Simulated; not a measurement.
The coordinates of a crystal:

Space group P4/nmm:1 (No. 129). a = 3.957 Å, b = 3.957 Å, c = 8.434 Å, α = 90.00°, β = 90.00°, γ = 90.00°
```json
{"atom": "O", "site": "2a", "symmetry": "-4m2", "x": "0.5000", "y": "0.5000", "z": "0.0000"}
{"atom": "S", "site": "2c", "symmetry": "4mm", "x": "0.5000", "y": "0.0000", "z": "0.6610"}
{"atom": "La", "site": "2c", "symmetry": "4mm", "x": "0.5000", "y": "0.0000", "z": "0.1478"}
{"atom": "Cu", "site": "2b", "symmetry": "-4m2", "x": "0.5000", "y": "0.5000", "z": "0.5000"}
```

Q: Describe what this structure looks like.

A: The stoichiometry is LaCuSO. Space group P4/nmm (No. 129), lattice primitive tetragonal. There are 8 atoms in the cell: 2 La, 2 Cu, 2 S, 2 O. By contacts within bonding range, the coordination numbers are La 8, Cu 4, S 8 and O 4. Some metal-metal contacts may not be counted.

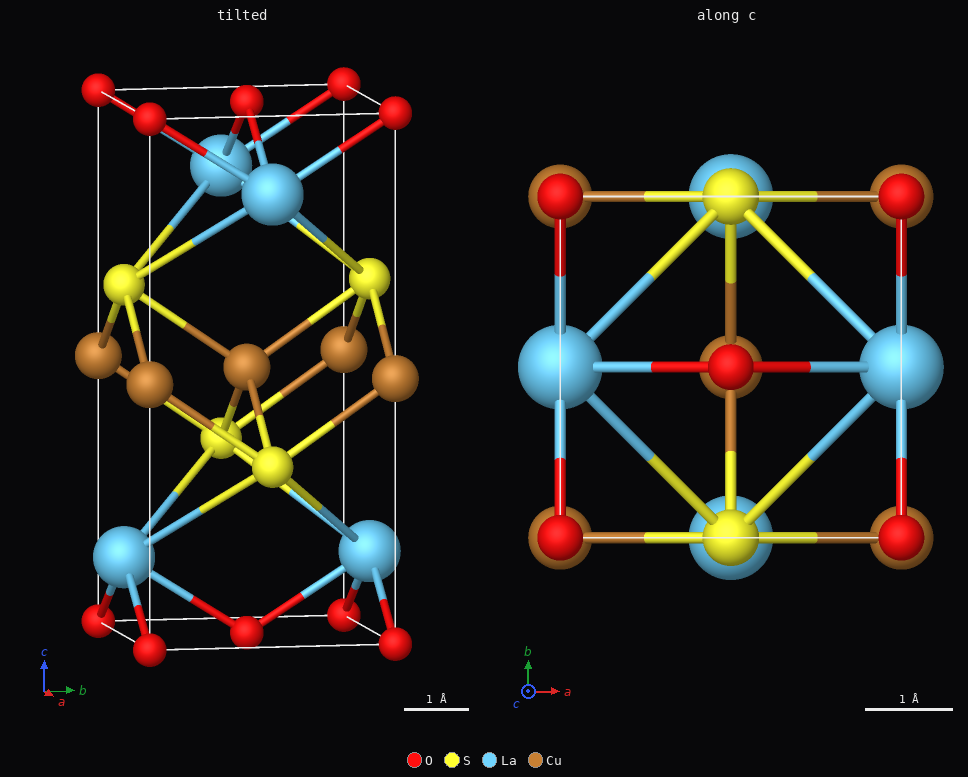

Shown here is a ball-and-stick view of the crystal, taken slightly off an axis and along the c axis. Thin lines show the conventional unit cell, with boundary atoms drawn in all their periodic places. Colours: lanthanum blue, copper orange, sulfur yellow, oxygen red.

The picture shows a structure as deposited in the Crystallography Open Database, scaled to 97.1 % of the listed volume; the geometry isn't optimised. The program was used for an electronic-structure calculation on it.

Time and hardware: the run behind this (8 atoms in its input) took 83 s of wall time on one thread (processor not recorded). The program was a development build.
